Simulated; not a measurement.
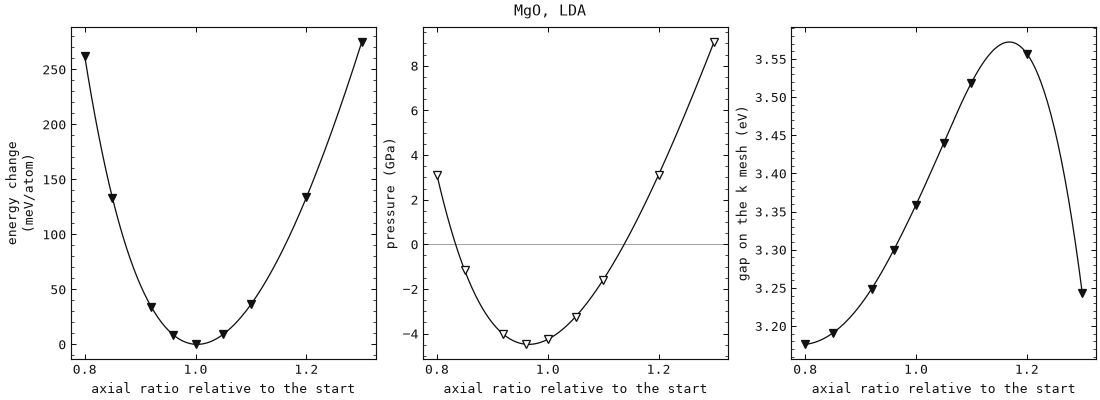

Plotted: energy change, pressure and gap on the k mesh against relative axial ratio for MgO, space group P6_3mc (No. 186).

Structure:
```yaml
crystal:
  lattice:
    - [3.30779, 0.00000, 0.00000]
    - [-1.65389, 2.86463, 0.00000]
    - [0.00000, 0.00000, 4.98288]
  atoms:
    - { symbol: Mg, position: [0.33333, 0.66667, 0.00216] }
    - { symbol: Mg, position: [0.66667, 0.33333, 0.50216] }
    - { symbol: O, position: [0.33333, 0.66667, 0.40244] }
    - { symbol: O, position: [0.66667, 0.33333, 0.90244] }
```

Computed with an electronic-structure code: deformation of a crystal at fixed volume, lengths along the axis scaled against those across it, fractional coordinates fixed, by plane-wave density functional theory with PAW datasets, free energies less that of the undisturbed cell, pressure positive in compression; scalar-relativistic. Level: LDA, no spin polarisation.

wave cutoff 420 eV; k mesh 9×9×6; occupations Gaussian; smearing width 0.05 eV; k shift (0, 0, 0) (mesh steps); start as given; path axial; axis direction (0, 0, 1) (Cartesian unit vector).

> Where is the energy change lowest, and are there other minima?

The lowest computed point is at relative axial ratio 1.00 (0 meV/atom), in a single well.

> How does the pressure vary with relative axial ratio?

It goes from 3.1 GPa at relative axial ratio 0.80 to 9.1 GPa at 1.30, not monotonically, with a low of −4.5 GPa at 0.96, and changes sign near 0.84 and 1.13.

> What happens to the gap?

It stays open and runs from 3.176 eV at relative axial ratio 0.80 to 3.243 eV at 1.30, with its largest value, 3.557 eV, at 1.20.

Caveats: odd k mesh can miss points on the zone edge; reference crystal is not relaxed; the atomic fractions, and in a volume scan the shape, are frozen while scaling, which makes layered, chain and framework solids too stiff.

Time and hardware: 9 of the runs behind this (LDA single point; inputs of 4 atoms) took 8.7 to 19 s of wall time each (median 11 s), on one thread (processor not recorded). Launch command: `dft run input.yaml --threads 1 --pin off --max-ram 1228MiB --backend cpu --events-out ev --progress --plain --runs-dir out`. The program was a development build.
